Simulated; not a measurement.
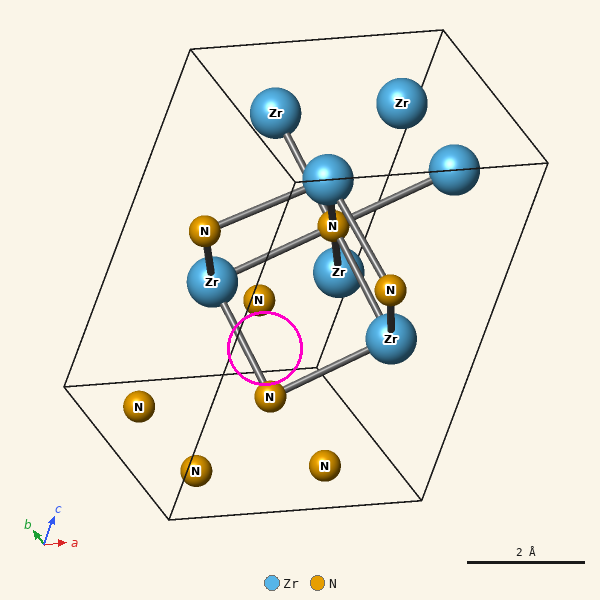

Ball-and-stick drawing of the structure, looking from a general direction. The lines enclose the supercell; boundary atoms appear with their images. The host is ZrN, in a cell of 16 sites, and the cell is neutral. A ring marks the defect's site.

### Which defect is modelled here, and what are its neighbours?

A zirconium vacancy. Around the empty site lie six N at about 2.4 Å.

The atoms were relaxed in the host's cell with DFT PBE, scalar-relativistic, plane waves, PAW.

Cost: the PBE relaxation behind this (15 atoms in its input) took 30 s on 4 threads of Intel Xeon at 2.5 GHz (Skylake/Cascade Lake), with a peak memory of 0.78 GiB. The machine was shared with other jobs. The program was a development build.
